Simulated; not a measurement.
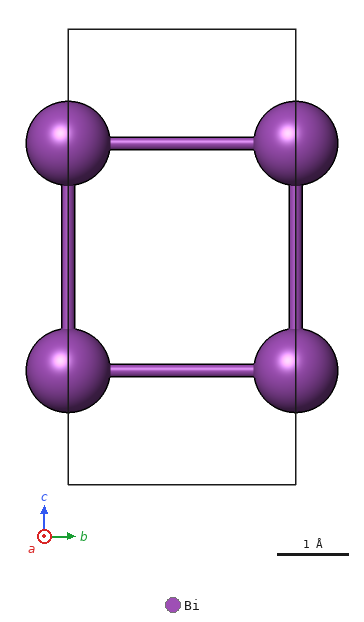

The structure of run A (ball-and-stick view of the cell of the calculation, along the a axis; atoms are numbered from 1 in the order of the input). An atom can appear more than once, as a periodic image. Near neighbours in the periodic cell (some may lie outside the picture): Bi has 6 Bi at 3.22 to 3.24 Å.

# Mending a geometry relaxation on Bi

System: Bi (P2/m, 2 atoms in the cell).
Method of run A: DFT, PBEsol, plane waves, PAW, no spin polarisation.

The structure derives from a Materials Project entry. Some settings of this run were made unusual or wrong on purpose. Text and figures count atoms from 1; the logs count them from 0 in places.

### The input, run A
```yaml
crystal:
  lattice:
    - [3.238376246, 0.0, 0.0]
    - [0.0, 3.22164332, 0.0]
    - [-0.0804548793, 0.0, 6.4438887882]
  atoms:
    - { symbol: Bi, position: [0.54424725, 0.0, 0.74957789] }
    - { symbol: Bi, position: [0.45575275, 0.0, 0.25042211] }
hamiltonian:
  xc: pbesol
  pseudopotentials: { kind: paw }
kpoints:
  mp_grid: { grid: [8, 8, 4] }
scf:
  occupations: { method: methfessel_paxton, width: 2.0 }
  max_iter: 75
output:
  forces: true
  stress: true
  eigenvalues: true
relax:
  f_tol: 0.01
  max_steps: 40
  cell: { stress_tol: 0.05 }
```

Launched with:
```bash
dft run input.yaml --threads 2 --pin off --max-ram 5632MiB --backend cpu --events-out ev --progress --plain --runs-dir out
```

Hardware: 2 threads of Arm Neoverse V1, 112 GiB of memory available, shared host.

### Output, shortened to warnings, some set-up lines, iterations and results (run A)
```
Basis set: ecut = 420 eV, 1307 PW (Γ), exchange–correlation on 48×48×90 points (8 copies of the dense FFT grid, shifted against one another)
Symmetry: 4 space group operations
k-points: 90 of 256
Initial density: superposition of atomic densities (neutral atoms: chi_scale 0, normalization atom), corrected by the library's trained network
[...]
SCF iter   1: F=—  HF=-24483.912410 eV  |F-HF|=—  |Δ(HF+E_count)|=         —  Δρ=1.58e-3  dr2=1.63e-3  ethr=1.77e-3  ⟨swp⟩=7.8  Hψ=11032  notcnv=0
SCF iter   2: F=—  HF=-24483.910743 eV  |F-HF|=—  |Δ(HF+E_count)|=   1.67e-3  S|Δr|=    0.00e0  Δρ=1.07e-3  dr2=8.55e-4  ethr=5.44e-6  ⟨swp⟩=2.5  Hψ=4361  notcnv=0
SCF iter   3: F=—  HF=-24483.910606 eV  |F-HF|=—  |Δ(HF+E_count)|=   1.37e-4  S|Δr|=    0.00e0  Δρ=6.61e-4  dr2=1.86e-4  ethr=2.85e-6  ⟨swp⟩=2.0  Hψ=3636  notcnv=0
SCF iter   4: F=—  HF=-24483.910507 eV  |F-HF|=—  |Δ(HF+E_count)|=   9.87e-5  S|Δr|=    0.00e0  Δρ=1.16e-4  dr2=1.74e-5  ethr=6.20e-7  ⟨swp⟩=2.0  Hψ=3624  notcnv=0
SCF iter   5: F=—  HF=-24483.910525 eV  |F-HF|=—  |Δ(HF+E_count)|=   1.79e-5  S|Δr|=    0.00e0  Δρ=4.18e-5  dr2=2.49e-6  ethr=5.80e-8  ⟨swp⟩=1.0  Hψ=2250  notcnv=0
[... 41 lines ...]
SCF iter   3: F=—  HF=-24483.913224 eV  |F-HF|=—  |Δ(HF+E_count)|=   1.08e-8  S|Δr|=    0.00e0  Δρ=1.25e-6  dr2=1.36e-9  ethr=8.87e-11  ⟨swp⟩=2.4  Hψ=3364  notcnv=0
SCF iter   4: F=—  HF=-24483.913224 eV  |F-HF|=—  |Δ(HF+E_count)|=  1.86e-10  S|Δr|=    0.00e0  Δρ=4.76e-7  dr2=1.85e-10  ethr=4.54e-12  ⟨swp⟩=2.0  Hψ=2799  notcnv=0
SCF iter   5: F=-24483.913224 eV  HF=-24483.913224 eV  |F-HF|=7.28e-12  |Δ(HF+E_count)|=  4.00e-11  S|Δr|=    0.00e0  Δρ=1.19e-7  dr2=1.67e-11  ethr=1.00e-12  ⟨swp⟩=5.5  …
SCF 7 converged in 5 iterations: F = -24483.913224 eV  dr2 = 1.67e-11
relax step   7: F+E_penalty+E_count = -24483.91322366 eV  Δ(F+E_penalty+E_count) = +8.635e-5 eV  max|allowed force component| = 8.547e-4 eV/Å  Δτ_max = 0.0000 Å  P = -0.002 …
basis re-selected at this cell: Δ(F+E_penalty+E_count) = +8.635e-5 eV, ΔP = +0.001 GPa vs the last step (what re-selecting the basis moved, of the pressure what is left beyond the Pulay correction that the steps carried, after the strain that the cell walked since its last selection, with what the …
SCF converged after 5 iterations
Stability not checked: this state was not tested for a lower state beside it, because cold or Methfessel-Paxton smearing, or corrected tetrahedra, fill the levels in a way that the test cannot read (fill_not_monotonic; see scf.lower_state_search)
Free energy (F): -24483.913224 eV
Harris-Foulkes:  -24483.913224 eV  (|F-HF|=7.28e-12)
Internal energy: -24484.012906 eV  (E = F + TS)
E sigma→0 (E₀):  -24483.938144 eV
Entropy (-TS):   0.099683 eV (49.841 meV/atom)
Fermi energy:    10.322607 eV
--- Per-component energies (eV) ---
  E_band       = -200.320324
  E_kinetic    = 605.643572
  E_local      = -3010.317739  (includes V_loc(G=0)·N_el)
  E_nonlocal   = 1123.222039
  E_hartree    = 972.037741
  E_xc         = -300.504500
  E_vxc        = -288.298584  (∫ρ·V_xc dr)
  E_paw        = -21019.184319  (= ΣΔE_a)
  E_vpaw       = -574.644035  (= ΣTr[D̂ρ^β])
  E_aug_tail   = -0.000930  (compensation charges beyond the density's cutoff)
  E_ewald      = -2855.088275
  E_core_change = 0.179504  (= ΣΔE_core)
  E_smearing   = 0.099683  (= −TS)
  E_closure    = -0.000000  (closes the sum)
  Σ components = -24483.913224   (vs F -24483.913224, Δ=0.00e0)
--- Forces (eV/Å), atoms counted from 1 ---
  atom   1  Bi    -0.00050329     0.00000000    -0.00085469
  atom   2  Bi     0.00050329    -0.00000000     0.00085469
  max |Σ_I F_I| component: 1.08e-19 eV/Å
--- Stress (GPa, compression-positive) ---
        0.006439       0.000000       0.001133
        0.000000       0.003398      -0.000000
        0.001133      -0.000000      -0.015356
  P = ⅓ Tr σ = -0.0018 GPa (-0.018 kbar)
--- Relaxed structure (6 steps of the walk, 6 accepted, 1 SCFs on fresh bases) ---
  F+E_penalty+E_count = -24483.91322366 eV   max|allowed force component| = 8.547e-4 eV/Å   (the final SCF, on the basis selected at the relaxed cell)
  cell:  # Å, volume = 66.7561 Å³
    - [3.2194750986254617, -4.346559483800732e-18, 0.01957516367158837]
    - [-4.324100494272609e-18, 3.2196102044537893, 3.779863386045577e-19]
[...]
```

**What went wrong, and how is the input to be mended?**

This input holds a deliberate fault: a smearing of electronvolts (`scf.occupations`). So wide a smearing fills empty bands and washes out gaps and moments. The program still converged; that alone doesn't make its numbers results for the intended system.

A run of the same system that converges differs from this input as follows (lines with − go, lines with + come):
```diff
-  occupations: { method: methfessel_paxton, width: 2.0 }
-  max_iter: 75
+  occupations: { method: fermi_dirac, width: 0.05 }
```

### Output, shortened to warnings, some set-up lines, iterations and results (run B)
```
Basis set: ecut = 420 eV, 1307 PW (Γ), exchange–correlation on 48×48×90 points (8 copies of the dense FFT grid, shifted against one another)
Symmetry: 4 space group operations
k-points: 90 of 256
Initial density: superposition of atomic densities (neutral atoms: chi_scale 0, normalization atom), corrected by the library's trained network
[...]
SCF iter   1: F=—  HF=-24483.933527 eV  |F-HF|=—  |Δ(HF+E_count)|=         —  Δρ=1.75e-3  dr2=2.46e-3  ethr=1.77e-3  ⟨swp⟩=6.1  Hψ=8167  notcnv=0
SCF iter   2: F=—  HF=-24483.932084 eV  |F-HF|=—  |Δ(HF+E_count)|=   1.44e-3  Δρ=1.13e-3  dr2=1.21e-3  ethr=8.21e-6  ⟨swp⟩=2.7  Hψ=3935  notcnv=0  defer=1
SCF iter   3: F=—  HF=-24483.931816 eV  |F-HF|=—  |Δ(HF+E_count)|=   2.68e-4  Δρ=4.67e-4  dr2=1.10e-4  ethr=4.03e-6  ⟨swp⟩=2.0  Hψ=3049  notcnv=0  defer=1
SCF iter   4: F=—  HF=-24483.931852 eV  |F-HF|=—  |Δ(HF+E_count)|=   3.63e-5  Δρ=4.84e-4  dr2=1.45e-4  ethr=3.65e-7  ⟨swp⟩=2.0  Hψ=3052  notcnv=0  defer=1
SCF iter   5: F=—  HF=-24483.931782 eV  |F-HF|=—  |Δ(HF+E_count)|=   6.99e-5  Δρ=8.95e-5  dr2=5.22e-6  ethr=3.65e-7  ⟨swp⟩=2.0  Hψ=3049  notcnv=0  defer=1
[... 55 lines ...]
SCF iter   4: F=—  HF=-24483.937383 eV  |F-HF|=—  |Δ(HF+E_count)|=  5.13e-10  Δρ=9.30e-7  dr2=3.59e-10  ethr=5.76e-12  ⟨swp⟩=2.1  Hψ=3037  notcnv=0
SCF iter   5: F=—  HF=-24483.937383 eV  |F-HF|=—  |Δ(HF+E_count)|=  9.90e-10  Δρ=1.23e-7  dr2=2.26e-11  ethr=1.20e-12  ⟨swp⟩=2.0  Hψ=1930  notcnv=0
SCF iter   6: F=-24483.937383 eV  HF=-24483.937383 eV  |F-HF|=2.18e-11  |Δ(HF+E_count)|=  1.46e-11  Δρ=3.47e-8  dr2=2.56e-12  ethr=1.00e-12  ⟨swp⟩=6.5  Hψ=8569  notcnv=0
SCF 10 converged in 6 iterations: F = -24483.937383 eV  dr2 = 2.56e-12
relax step  10: F+E_penalty+E_count = -24483.93738292 eV  Δ(F+E_penalty+E_count) = +1.310e-4 eV  max|allowed force component| = 2.169e-3 eV/Å  Δτ_max = 0.0000 Å  P = +0.004 …
basis re-selected at this cell: Δ(F+E_penalty+E_count) = +1.310e-4 eV, ΔP = -0.000 GPa vs the last step (what re-selecting the basis moved, of the pressure what is left beyond the Pulay correction that the steps carried, after the strain that the cell walked since its last selection, with what the …
SCF converged after 6 iterations
Free energy (F): -24483.937383 eV
Harris-Foulkes:  -24483.937383 eV  (|F-HF|=2.18e-11)
Internal energy: -24483.929002 eV  (E = F + TS)
E sigma→0 (E₀):  -24483.933192 eV
Entropy (-TS):   -0.008381 eV (-4.191 meV/atom)
Fermi energy:    10.368318 eV
--- Per-component energies (eV) ---
  E_band       = -198.436225
  E_kinetic    = 605.623118
  E_local      = -2998.804427  (includes V_loc(G=0)·N_el)
  E_nonlocal   = 1123.294176
  E_hartree    = 967.202267
  E_xc         = -300.492916
  E_vxc        = -288.280443  (∫ρ·V_xc dr)
  E_paw        = -21019.197610  (= ΣΔE_a)
  E_vpaw       = -574.672254  (= ΣTr[D̂ρ^β])
  E_aug_tail   = -0.000923  (compensation charges beyond the density's cutoff)
  E_ewald      = -2861.732192
  E_core_change = 0.179504  (= ΣΔE_core)
  E_smearing   = -0.008381  (= −TS)
  E_closure    = -0.000000  (closes the sum)
  Σ components = -24483.937383   (vs F -24483.937383, Δ=0.00e0)
--- Forces (eV/Å), atoms counted from 1 ---
  atom   1  Bi    -0.00004727     0.00000000     0.00216938
  atom   2  Bi     0.00004727    -0.00000000    -0.00216938
  max |Σ_I F_I| component: 0.00e0 eV/Å
--- Stress (GPa, compression-positive) ---
       -0.013256       0.000000       0.015838
        0.000000       0.027476      -0.000000
        0.015838      -0.000000      -0.002840
  P = ⅓ Tr σ = 0.0038 GPa (0.038 kbar)
--- Relaxed structure (9 steps of the walk, 9 accepted, 1 SCFs on fresh bases) ---
  F+E_penalty+E_count = -24483.93738292 eV   max|allowed force component| = 2.169e-3 eV/Å   (the final SCF, on the basis selected at the relaxed cell)
  cell:  # Å, volume = 66.4506 Å³
    - [3.219067875827325, 1.6417133582087883e-17, -0.07393619668278317]
    - [1.6332305056773527e-17, 3.2347554004615753, 6.54334590511013e-18]
    - [-0.2270972519524006, 1.2680044196581027e-17, 6.386782945881235]
  atoms:
    - { symbol: Bi, position: [0.5554490458340262, 2.1067119460086448e-19, 0.7491035449724895] }
[...]
```

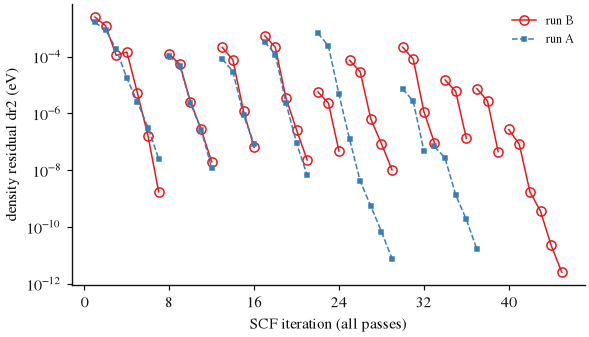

Convergence of the two runs: density residual dr2 against the SCF iteration. A break in a curve parts two SCF passes. Run B takes 45 iterations in all, and run A takes 37.

### The two runs side by side

| quantity | run A | run B |
| --- | --- | --- |
| outcome | converged | converged |
| free energy per atom (eV) | −12241.9566 | −12241.9687 |
| energy per atom, smearing taken to zero (eV) | −12241.9691 | −12241.9666 |
| gap on the mesh (eV) | 0.00 | 0.00 |
| pressure (GPa) | 0.00 | 0.00 |
| volume per atom (Å³) | 33.38 | 33.23 |
| largest force (eV/Å) | 0.001 | 0.002 |
| SCF iterations | 37 | 45 |
| irreducible k-points | 90 | 90 |
| wall time (shared host) | 32 s | 34 s |

The energy of run B (smearing taken to zero) is 2.5 meV per atom higher, which comes mainly from the change of smearing; a solver setting shouldn't move a converged energy. The volume per atom goes from 33.38 to 33.23 Å³. The SCF takes 45 iterations over all geometry steps against 37.

Notes on run B: Spin–orbit coupling is left out, which matters for Bi.
